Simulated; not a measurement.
Si$_{53}$CO (cell charge +1, with a compensating background) (cell with a defect)

Si$_{53}$CO (cell charge +1, with a compensating background) (cell with a defect), 55 atoms, a = 11.60 Å, b = 11.60 Å, c = 11.60 Å, α = 60.00°, β = 60.00°, γ = 60.00°.

The program warned that a starting moment wasn't kept; spin-polarised, but the moments vanished.

Method: DFT PBE, scalar-relativistic, plane waves, PAW.

Question: What can the converged valence pseudo-density and electron localisation function tell about the bonding?

Answer: C–O (1.41 Å): the density is about 2 e/Å³ at the midpoint; the ELF peaks at about 0.85 between the atoms.
Si–O (1.66 Å): ρ at the midpoint is about 1.1 e/Å³; the ELF peaks at about 0.80 between the atoms.
Si–C (2.04 Å): ρ is about 0.71 e/Å³ halfway; the ELF peaks at about 0.95 between the atoms.
Si–Si (2.36 Å): the density is about 0.56 e/Å³ at the midpoint; the ELF peaks at about 0.95 between the atoms.

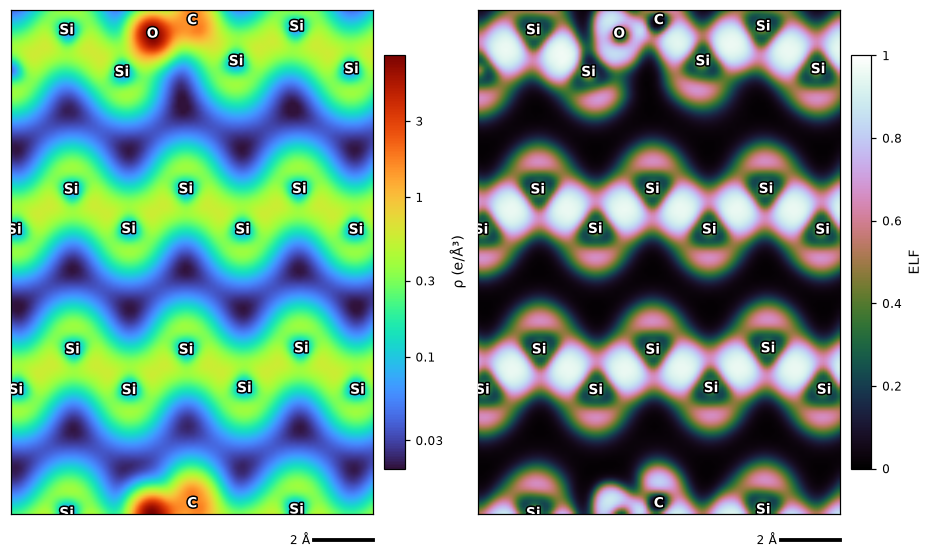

Computed valence pseudo-density and electron localisation function on the (011̄) plane of the calculation cell, in this order. 

The PBE relaxation behind this (55 atoms in its input) took 4.1 min of wall time on 4 threads of AMD EPYC 9R14 (Zen 4), with a peak memory of 5.5 GiB. Launch command: `dft run input.yaml --threads 4 --pin off --max-ram 10240MiB --backend cpu --events-out ev --progress --plain --runs-dir out`. The host was shared, so the time is rough. The program was a development build.
